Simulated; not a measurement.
## Geometry relaxation, with input and output: AlGaAs2 (part 2 of 3)

AlGaAs2 (slab, 8 atoms in the cell); DFT, PBE, plane waves, PAW, no spin polarisation; cutoff 420 eV, 9×9×1 k-mesh, Gaussian smearing of 0.05 eV. The structure derives from a Materials Project entry. Some settings of this run were made unusual or wrong on purpose.

Geometry of the input (Å; fractional positions):
```
3.2458  0.0000  0.0000
-1.6229  2.8109  0.0000
0.0000  0.0000  20.6117
Al 0.6667  0.3333  0.2911
As 0.0000  0.0000  0.3227
Ga 0.0000  0.0000  0.4193
As 0.3333  0.6667  0.4518
Al 0.3333  0.6667  0.5482
As 0.6667  0.3333  0.5797
Ga 0.6667  0.3333  0.6764
As 0.0000  0.0000  0.7089
```

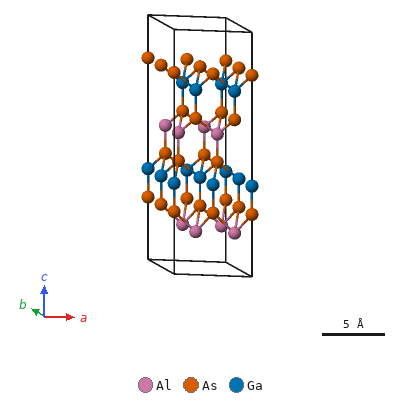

**Figure 1.** The geometry at step 14 of the log (ball-and-stick view of the 2 × 2 repeat of the cell, with the vacuum cut short, seen slightly off an axis).

Log, continued
```
relax step   2: F+E_penalty+E_count = -28043.74048335 eV  Δ(F+E_penalty+E_count) = -3.235e0 eV  max|allowed force component| = 8.651e0 eV/Å  Δτ_max = 0.1949 Å  (10 SCF iters, dr2 threshold 1.00e-4 eV, accepted)
[... from here on the SCF iterations and repeated set-up lines of each step are left out, up to the last step ...]
SCF 3 converged in 11 iterations: F = -28046.557298 eV  dr2 = 2.44e-5
relax step   3: F+E_penalty+E_count = -28046.55729826 eV  Δ(F+E_penalty+E_count) = -2.817e0 eV  max|allowed force component| = 7.055e0 eV/Å  Δτ_max = 0.1949 Å  (11 SCF iters, dr2 threshold 1.00e-4 eV, accepted)
SCF 4 converged in 11 iterations: F = -28049.177028 eV  dr2 = 2.62e-5
relax step   4: F+E_penalty+E_count = -28049.17702780 eV  Δ(F+E_penalty+E_count) = -2.620e0 eV  max|allowed force component| = 5.579e0 eV/Å  Δτ_max = 0.1949 Å  (11 SCF iters, dr2 threshold 1.00e-4 eV, accepted)
SCF 5 converged in 11 iterations: F = -28051.574225 eV  dr2 = 2.41e-5
relax step   5: F+E_penalty+E_count = -28051.57422524 eV  Δ(F+E_penalty+E_count) = -2.397e0 eV  max|allowed force component| = 4.486e0 eV/Å  Δτ_max = 0.1949 Å  (11 SCF iters, dr2 threshold 1.00e-4 eV, accepted)
SCF 6 converged in 8 iterations: F = -28054.114132 eV  dr2 = 1.47e-5
relax step   6: F+E_penalty+E_count = -28054.11413224 eV  Δ(F+E_penalty+E_count) = -2.540e0 eV  max|allowed force component| = 3.975e0 eV/Å  Δτ_max = 0.2000 Å  (8 SCF iters, dr2 threshold 1.00e-4 eV, accepted)
SCF 7 converged in 9 iterations: F = -28056.001486 eV  dr2 = 1.40e-5
relax step   7: F+E_penalty+E_count = -28056.00148597 eV  Δ(F+E_penalty+E_count) = -1.887e0 eV  max|allowed force component| = 3.645e0 eV/Å  Δτ_max = 0.1999 Å  (9 SCF iters, dr2 threshold 1.00e-4 eV, accepted)
SCF 8 converged in 8 iterations: F = -28057.487164 eV  dr2 = 6.52e-6
relax step   8: F+E_penalty+E_count = -28057.48716351 eV  Δ(F+E_penalty+E_count) = -1.486e0 eV  max|allowed force component| = 2.648e0 eV/Å  Δτ_max = 0.2000 Å  (8 SCF iters, dr2 threshold 1.00e-4 eV, accepted)
SCF 9 converged in 7 iterations: F = -28058.805162 eV  dr2 = 3.90e-5
relax step   9: F+E_penalty+E_count = -28058.80516226 eV  Δ(F+E_penalty+E_count) = -1.318e0 eV  max|allowed force component| = 2.204e0 eV/Å  Δτ_max = 0.1958 Å  (7 SCF iters, dr2 threshold 1.00e-4 eV, accepted)
SCF 10 converged in 6 iterations: F = -28059.918157 eV  dr2 = 2.09e-5
relax step  10: F+E_penalty+E_count = -28059.91815746 eV  Δ(F+E_penalty+E_count) = -1.113e0 eV  max|allowed force component| = 1.490e0 eV/Å  Δτ_max = 0.2000 Å  (6 SCF iters, dr2 threshold 1.00e-4 eV, accepted)
SCF 11 converged in 8 iterations: F = -28060.804614 eV  dr2 = 1.62e-6
relax step  11: F+E_penalty+E_count = -28060.80461443 eV  Δ(F+E_penalty+E_count) = -8.865e-1 eV  max|allowed force component| = 1.370e0 eV/Å  Δτ_max = 0.2000 Å  (8 SCF iters, dr2 threshold 1.00e-4 eV, accepted)
SCF 12 converged in 7 iterations: F = -28061.366956 eV  dr2 = 3.69e-6
relax step  12: F+E_penalty+E_count = -28061.36695644 eV  Δ(F+E_penalty+E_count) = -5.623e-1 eV  max|allowed force component| = 7.888e-1 eV/Å  Δτ_max = 0.2000 Å  (7 SCF iters, dr2 threshold 1.00e-4 eV, accepted)
SCF 13 converged in 8 iterations: F = -28061.767470 eV  dr2 = 3.94e-5
relax step  13: F+E_penalty+E_count = -28061.76747046 eV  Δ(F+E_penalty+E_count) = -4.005e-1 eV  max|allowed force component| = 4.913e-1 eV/Å  Δτ_max = 0.2000 Å  (8 SCF iters, dr2 threshold 1.00e-4 eV, accepted)
SCF 14 converged in 8 iterations: F = -28062.108407 eV  dr2 = 4.95e-5
relax step  14: F+E_penalty+E_count = -28062.10840655 eV  Δ(F+E_penalty+E_count) = -3.409e-1 eV  max|allowed force component| = 5.902e-1 eV/Å  Δτ_max = 0.1942 Å  (8 SCF iters, dr2 threshold 8.00e-5 eV, accepted)
SCF 15 converged in 8 iterations: F = -28062.376935 eV  dr2 = 4.52e-6
relax step  15: F+E_penalty+E_count = -28062.37693463 eV  Δ(F+E_penalty+E_count) = -2.685e-1 eV  max|allowed force component| = 4.115e-1 eV/Å  Δτ_max = 0.1939 Å  (8 SCF iters, dr2 threshold 1.00e-4 eV, accepted)
SCF 16 converged in 7 iterations: F = -28062.561569 eV  dr2 = 1.10e-5
relax step  16: F+E_penalty+E_count = -28062.56156917 eV  Δ(F+E_penalty+E_count) = -1.846e-1 eV  max|allowed force component| = 3.151e-1 eV/Å  Δτ_max = 0.1969 Å  (7 SCF iters, dr2 threshold 8.23e-5 eV, accepted)
SCF 17 converged in 8 iterations: F = -28062.707162 eV  dr2 = 1.14e-5
relax step  17: F+E_penalty+E_count = -28062.70716230 eV  Δ(F+E_penalty+E_count) = -1.456e-1 eV  max|allowed force component| = 2.305e-1 eV/Å  Δτ_max = 0.1947 Å  (8 SCF iters, dr2 threshold 4.83e-5 eV, accepted)
SCF 18 converged in 9 iterations: F = -28062.788385 eV  dr2 = 2.61e-5
relax step  18: F+E_penalty+E_count = -28062.78838478 eV  Δ(F+E_penalty+E_count) = -8.122e-2 eV  max|allowed force component| = 1.914e-1 eV/Å  Δτ_max = 0.1939 Å  (9 SCF iters, dr2 threshold 2.84e-5 eV, accepted)
SCF 19 converged in 8 iterations: F = -28062.816524 eV  dr2 = 1.31e-5
relax step  19: F+E_penalty+E_count = -28062.81652415 eV  Δ(F+E_penalty+E_count) = -2.814e-2 eV  max|allowed force component| = 1.519e-1 eV/Å  Δτ_max = 0.1936 Å  (8 SCF iters, dr2 threshold 1.96e-5 eV, accepted)
SCF 20 converged in 7 iterations: F = -28062.824600 eV  dr2 = 4.69e-6
relax step  20: F+E_penalty+E_count = -28062.82459984 eV  Δ(F+E_penalty+E_count) = -8.076e-3 eV  max|allowed force component| = 1.228e-1 eV/Å  Δτ_max = 0.0413 Å  (7 SCF iters, dr2 threshold 1.45e-5 eV, accepted)
SCF 21 converged in 7 iterations: F = -28062.829512 eV  dr2 = 9.66e-7
relax step  21: F+E_penalty+E_count = -28062.82951194 eV  Δ(F+E_penalty+E_count) = -4.912e-3 eV  max|allowed force component| = 1.620e-1 eV/Å  Δτ_max = 0.0384 Å  (7 SCF iters, dr2 threshold 9.50e-6 eV, accepted)
SCF 22 converged in 10 iterations: F = -28062.766090 eV  dr2 = 5.88e-6
relax step  22: F+E_penalty+E_count = -28062.76609009 eV  Δ(F+E_penalty+E_count) = +6.342e-2 eV  max|allowed force component| = 5.632e-1 eV/Å  Δτ_max = 0.1959 Å  (10 SCF iters, dr2 threshold 1.72e-5 eV, rejected (line search))
SCF 23 converged in 10 iterations: F = -28062.828312 eV  dr2 = 1.15e-8
relax step  23: F+E_penalty+E_count = -28062.82831198 eV  Δ(F+E_penalty+E_count) = +1.200e-3 eV  max|allowed force component| = 1.431e-1 eV/Å  Δτ_max = 0.0847 Å  (10 SCF iters, rejected (line search))
SCF iter   1: F=—  HF=-28062.883025 eV  |F-HF|=—  |Δ(HF+E_count)|=         —  Δρ=4.76e-3  dr2=2.16e0  ethr=4.56e-4  p=-0.055 e·Å  D=-5.27e-2 V/Å  ΔV_dip=1.09 eV  dr2_dipole=6.10e0  V_vac-E_F(+/−)=4.41/3.28 eV  ⟨swp⟩=3.6  Hψ=1259  notcnv=0  defer=44
efield: sawtooth ramp at fractional position 0.9800 (handed on by an earlier solve), width 0.0400; the density the first Hamiltonian is built on has a dipole p = -0.055 e·Å; the dipole correction subtracts the counter field D = -5.27e-2 V/Å, which shifts the + side's vacuum level by +1.09 eV against the − side's; the planar-averaged density in the ramp window peaks in size at 4.5e-2 e/Å³
preconditioner: auto → LDOS  [insulator: Δε(μ)=0.054 eV  Ē_g=11.652 eV  σ=0.050 eV  W_gap=0.55  n_scr=56 (ndim 8)  ℏωp=19.5 eV  f_vac=0.113  D(μ)=6.29/eV (n_scr^D=58)  ε∞_Penn≈3.8  β→1.0]
SCF iter   2: F=—  HF=-28062.842467 eV  |F-HF|=—  |Δ(HF+E_count)|=   4.06e-2  Δρ=1.56e-3  dr2=1.20e-1  ethr=4.56e-4  p=-0.032 e·Å  D=-3.12e-2 V/Å  ΔV_dip=0.64 eV  dr2_dipole=2.68e-1  V_vac-E_F(+/−)=4.20/3.53 eV  ⟨swp⟩=2.1  Hψ=805  notcnv=0  defer=44
SCF iter   3: F=—  HF=-28062.838573 eV  |F-HF|=—  |Δ(HF+E_count)|=   3.89e-3  Δρ=1.07e-3  dr2=2.51e-2  ethr=1.30e-4  p=-0.031 e·Å  D=-3.03e-2 V/Å  ΔV_dip=0.62 eV  dr2_dipole=6.08e-2  V_vac-E_F(+/−)=4.19/3.52 eV  ⟨swp⟩=2.0  Hψ=757  notcnv=0  defer=44
SCF iter   4: F=—  HF=-28062.837268 eV  |F-HF|=—  |Δ(HF+E_count)|=   1.30e-3  Δρ=6.80e-4  dr2=2.80e-2  ethr=2.73e-5  p=-0.027 e·Å  D=-2.63e-2 V/Å  ΔV_dip=0.54 eV  dr2_dipole=6.40e-2  V_vac-E_F(+/−)=4.15/3.56 eV  ⟨swp⟩=2.0  Hψ=795  notcnv=0  defer=44
SCF iter   5: F=—  HF=-28062.836099 eV  |F-HF|=—  |Δ(HF+E_count)|=   1.17e-3  Δρ=3.48e-4  dr2=9.17e-3  ethr=2.73e-5  p=-0.026 e·Å  D=-2.46e-2 V/Å  ΔV_dip=0.51 eV  dr2_dipole=1.07e-2  V_vac-E_F(+/−)=4.12/3.57 eV  ⟨swp⟩=1.0  Hψ=628  notcnv=0  defer=44
SCF iter   6: F=—  HF=-28062.835767 eV  |F-HF|=—  |Δ(HF+E_count)|=   3.33e-4  Δρ=2.25e-4  dr2=3.26e-3  ethr=9.97e-6  p=-0.025 e·Å  D=-2.42e-2 V/Å  ΔV_dip=0.50 eV  dr2_dipole=6.00e-3  V_vac-E_F(+/−)=4.12/3.57 eV  ⟨swp⟩=1.0  Hψ=628  notcnv=0  defer=44
SCF iter   7: F=—  HF=-28062.835592 eV  |F-HF|=—  |Δ(HF+E_count)|=   1.75e-4  Δρ=8.08e-5  dr2=5.56e-5  ethr=3.54e-6  p=-0.024 e·Å  D=-2.29e-2 V/Å  ΔV_dip=0.47 eV  dr2_dipole=8.63e-5  V_vac-E_F(+/−)=4.10/3.58 eV  ⟨swp⟩=1.2  Hψ=630  notcnv=0  defer=44
SCF iter   8: F=—  HF=-28062.835568 eV  |F-HF|=—  |Δ(HF+E_count)|=   2.38e-5  Δρ=2.83e-5  dr2=3.32e-5  ethr=6.05e-8  p=-0.024 e·Å  D=-2.31e-2 V/Å  ΔV_dip=0.48 eV  dr2_dipole=6.95e-5  V_vac-E_F(+/−)=4.10/3.58 eV  ⟨swp⟩=2.0  Hψ=953  notcnv=0  defer=44
SCF iter   9: F=—  HF=-28062.835566 eV  |F-HF|=—  |Δ(HF+E_count)|=   1.86e-6  Δρ=8.83e-6  dr2=5.00e-7  ethr=3.60e-8  p=-0.024 e·Å  D=-2.32e-2 V/Å  ΔV_dip=0.48 eV  dr2_dipole=5.87e-7  V_vac-E_F(+/−)=4.10/3.58 eV  ⟨swp⟩=1.1  Hψ=629  notcnv=0  defer=44
SCF iter  10: F=—  HF=-28062.835566 eV  |F-HF|=—  |Δ(HF+E_count)|=   4.99e-9  Δρ=3.83e-6  dr2=1.31e-7  ethr=1.09e-10  p=-0.024 e·Å  D=-2.32e-2 V/Å  ΔV_dip=0.48 eV  dr2_dipole=3.84e-8  V_vac-E_F(+/−)=4.10/3.58 eV  ⟨swp⟩=11.7  Hψ=2765  notcnv=0
SCF iter  11: F=-28062.835566 eV  HF=-28062.835566 eV  |F-HF|=6.99e-9  |Δ(HF+E_count)|=   1.18e-8  Δρ=1.29e-6  dr2=9.28e-9  ethr=1.09e-10  p=-0.024 e·Å  D=-2.32e-2 V/Å  ΔV_dip=0.48 eV  dr2_dipole=6.72e-10  V_vac-E_F(+/−)=4.10/3.58 eV  ⟨swp⟩=4.0  Hψ=2003  notcnv=0
WARN: efield: at this solve's end the planar-averaged density reaches 4.57e-2 e/Å³ inside the ramp window [0.9315, 0.0685] (bound 1e-5 e/Å³); the window's nearer edge stands 1.23 Å from this solve's nearest atom along the axis. Its work functions, free energy, forces, stress, dipole, levels and responses can be off, and this figure does not tell by how much. The cell may have no vacuum along `efield.axis`. A short vacuum, a low `basis.ecutwfc` or `basis.ecutrho_ratio` and negative occupations (`scf.occupations.method`) can put density there. See the manual's quickstart, § The vacuum guard
SCF 24 converged in 11 iterations: F = -28062.835566 eV  dr2 = 9.28e-9
relax step  24: F+E_penalty+E_count = -28062.83556638 eV  Δ(F+E_penalty+E_count) = -6.054e-3 eV  max|allowed force component| = 1.468e-2 eV/Å  Δτ_max = 0.0413 Å  (11 SCF iters, accepted)
SCF converged after 11 iterations
Free energy (F): -28062.835566 eV
Harris-Foulkes:  -28062.835566 eV  (|F-HF|=6.99e-9)
Internal energy: -28062.832600 eV  (E = F + TS)
E sigma→0 (E₀):  -28062.834083 eV
Entropy (-TS):   -0.002966 eV (-0.371 meV/atom)
Fermi energy:    7.425675 eV
Dipole field:    D = -0.023189 V/Å  (p = -0.024099 e·Å, saw-weighted, corrected)
Work function:   Φ+ = 4.1018 eV (in doubt: plateau slope 2.9e0 eV/Å)   Φ− = 3.5782 eV (in doubt: plateau slope 3.5e0 eV/Å)
Levels:          The Fermi level and band energies are counted from a zero that moves with the ramp; work functions are not
Vacuum region:   at the solve's end the planar-averaged density reaches 4.57e-2 e/Å³ inside the ramp window [0.9315, 0.0685] (bound 1e-5 e/Å³)
--- Per-component energies (eV) ---
  E_band       = -1221.085990
  E_kinetic    = 681.143325
  E_local      = -21517.840344  (includes V_loc(G=0)·N_el)
  E_nonlocal   = -1815.471732
  E_hartree    = 10903.488079
  E_xc         = -532.159328
  E_vxc        = -487.287309  (∫ρ·V_xc dr)
  E_paw        = -12245.914002  (= ΣΔE_a)
  E_vpaw       = 109.777413  (= ΣTr[D̂ρ^β])
  E_aug_tail   = -0.000184  (compensation charges beyond the density's cutoff)
  E_efield     = 0.000279  (sawtooth field / dipole correction)
  E_vefield    = 1.619240  (∫n·V_field dr)
  E_ewald      = -3536.078694
  E_smearing   = -0.002966  (= −TS)
  E_closure    = 0.000000  (closes the sum)
  Σ components = -28062.835566   (vs F -28062.835566, Δ=0.00e0)
--- Forces (eV/Å), atoms counted from 1 ---
  atom   1  Al     0.00000000    -0.00000000     0.00955593
  atom   2  As     0.00000000     0.00000000     0.01633623
  atom   3  Ga     0.00000000    -0.00000000    -0.01018264
  atom   4  As     0.00000000     0.00000000    -0.00844286
  atom   5  Al     0.00000000    -0.00000000    -0.00478550
  atom   6  As     0.00000000     0.00000000     0.00332943
  atom   7  Ga    -0.00000000     0.00000000     0.00267029
  atom   8  As     0.00000000     0.00000000     0.00478424
  max |Σ_I F_I| component: 1.33e-2 eV/Å
--- Band table (eV; the first three rows and the last of 12) ---
  k-point 0: bands = ["-28.4783", "-28.4783", "-28.4740", "-28.4660", "-28.4660", "-28.4601", "-28.4601", "-28.4580", "-28.4500", "-28.4500", "-28.4183", "-28.4178", "-28.4178", "-28.4109", "-28.4109", "-28.2873", "-28.2873", "-28.2507", "-28.2507", "-28.2428", "-7.7045", "-7.6928", "-7.6525", "-7.6525", "-7.6465", "-7.6465", "-7.5687", "-7.5687", "-7.5624", "-7.5624", "-6.0532", "-6.0021", "-5.4721", "-5.4059", "-0.8996", "-0.3533", "0.9883", "2.1186", "3.9014", "5.4840", "7.4663", "9.4721", "10.0225", "10.0225", "10.0511", "10.0511", "10.3001", "10.3001", "10.3628", "10.3628", "11.0632", "14.0905", "14.2232", "14.8826", "14.8826", "14.9686"]
  k-point 1: bands = ["-28.4785", "-28.4767", "-28.4730", "-28.4667", "-28.4662", "-28.4604", "-28.4585", "-28.4570", "-28.4506", "-28.4501", "-28.4185", "-28.4171", "-28.4167", "-28.4114", "-28.4104", "-28.2874", "-28.2856", "-28.2515", "-28.2509", "-28.2418", "-7.6949", "-7.6835", "-7.6638", "-7.6558", "-7.6399", "-7.6337", "-7.5880", "-7.5816", "-7.5703", "-7.5641", "-5.8345", "-5.7816", "-5.2710", "-5.2032", "-0.6901", "-0.1482", "1.1912", "2.3108", "4.0941", "5.6565", "7.6076", "8.4397", "8.5027", "8.8158", "8.8934", "9.5645", "9.6091", "9.6931", "9.9172", "9.9795", "11.2356", "13.2699", "13.5245", "14.0527", "14.2294", "14.4431"]
  k-point 2: bands = ["-28.4793", "-28.4727", "-28.4703", "-28.4684", "-28.4664", "-28.4614", "-28.4548", "-28.4542", "-28.4522", "-28.4500", "-28.4199", "-28.4153", "-28.4153", "-28.4116", "-28.4080", "-28.2878", "-28.2812", "-28.2534", "-28.2513", "-28.2393", "-7.7039", "-7.6919", "-7.6676", "-7.6557", "-7.6178", "-7.6121", "-7.6111", "-7.6038", "-7.5707", "-7.5659", "-5.2070", "-5.1501", "-4.6903", "-4.6182", "-0.0782", "0.4426", "1.7714", "2.8334", "4.6226", "5.7247", "5.8440", "6.1286", "6.2988", "6.5310", "8.2434", "8.7115", "8.7633", "9.1468", "9.2131", "9.9636", "10.8132", "11.0902", "11.7122", "12.3776", "12.5493", "13.5888"]
  k-point 11: bands = ["-28.4727", "-28.4719", "-28.4687", "-28.4685", "-28.4655", "-28.4560", "-28.4554", "-28.4510", "-28.4509", "-28.4495", "-28.4188", "-28.4180", "-28.4096", "-28.4069", "-28.4068", "-28.2802", "-28.2789", "-28.2551", "-28.2549", "-28.2338", "-7.7401", "-7.7198", "-7.6385", "-7.6284", "-7.6150", "-7.6037", "-7.5932", "-7.5900", "-7.5898", "-7.5865", "-2.5845", "-2.5375", "-2.3866", "-2.1721", "1.5323", "1.5917", "2.6731", "2.7565", "3.4648", "3.4873", "3.5205", "3.5742", "4.0921", "4.0935", "4.5941", "5.5527", "7.1531", "7.3670", "7.5171", "7.8447", "8.1031", "8.3457", "8.9437", "9.2966", "10.4349", "10.6918"]
--- Relaxed structure (24 steps of the walk, 22 accepted, 0 SCFs on fresh bases) ---
  F+E_penalty+E_count = -28062.83556638 eV   max|allowed force component| = 1.468e-2 eV/Å
  atoms:
    - { symbol: Al, position: [0.6666666666666665, 0.33333333333333326, 0.1280775186996863] }
    - { symbol: As, position: [-8.690245305241456e-17, -9.251858538489117e-17, 0.2232925010768058] }
    - { symbol: Ga, position: [-6.050134914047827e-17, -9.251858538489117e-17, 0.3450942307059271] }
    - { symbol: As, position: [0.33333333333333337, 0.6666666666666666, 0.42913376729779384] }
    - { symbol: Al, position: [0.3333333333333334, 0.6666666666666666, 0.5661443581693261] }
    - { symbol: As, position: [0.6666666666666665, 0.33333333333333326, 0.6613778971974228] }
    - { symbol: Ga, position: [0.6666666666666665, 0.33333333333333326, 0.7817338853098068] }
    - { symbol: As, position: [1.792291135212949e-16, -9.251858538489117e-17, 0.8632081783432317] }
```

Trajectory as extended XYZ (Å, eV, eV/Å), 24 frames, from step=1 to step=24
```
8
Lattice="3.2458 0.0000 0.0000 -1.6229 2.8109 0.0000 0.0000 0.0000 20.6117" Properties=species:S:1:pos:R:3:forces:R:3 step=1 energy=-28040.50512
Al    1.6229    0.9370    6.0000    0.0000   0.0000  -8.1138
As    0.0000    0.0000    6.6506    0.0000   0.0000  -2.3550
Ga    0.0000    0.0000    8.6425    0.0000   0.0000   0.4763
As    0.0000    1.8740    9.3131    0.0000   0.0000   0.0108
Al    0.0000    1.8740   11.2986    0.0000   0.0000   0.5099
As    1.6229    0.9370   11.9492    0.0000   0.0000  -1.0595
Ga    1.6229    0.9370   13.9411    0.0000   0.0000   1.0759
As    0.0000    0.0000   14.6117    0.0000   0.0000   9.4554
8
Lattice="3.2458 0.0000 0.0000 -1.6229 2.8109 0.0000 0.0000 0.0000 20.6117" Properties=species:S:1:pos:R:3:forces:R:3 step=2 energy=-28043.74048
Al    1.6229    0.9370    5.8269    0.0000   0.0000  -7.3193
As    0.0000    0.0000    6.5856    0.0000   0.0000  -0.8338
Ga    0.0000    0.0000    8.6300    0.0000   0.0000  -1.3418
As    0.0000    1.8740    9.3130    0.0000   0.0000  -0.1876
Al    0.0000    1.8740   11.3057    0.0000   0.0000   0.3451
As    1.6229    0.9370   11.9501    0.0000   0.0000   1.0681
Ga    1.6229    0.9370   13.9889    0.0000   0.0000  -0.3814
As    0.0000    0.0000   14.8065    0.0000   0.0000   8.6506
```

Timing: the run behind this (8 atoms in its input) needed 5.4 min of wall time on one thread (processor not recorded). Command: `dft run input.yaml --threads 1 --pin off --max-ram 3072MiB --backend cpu --events-out ev --progress --plain --runs-dir out`. The program was a development build.
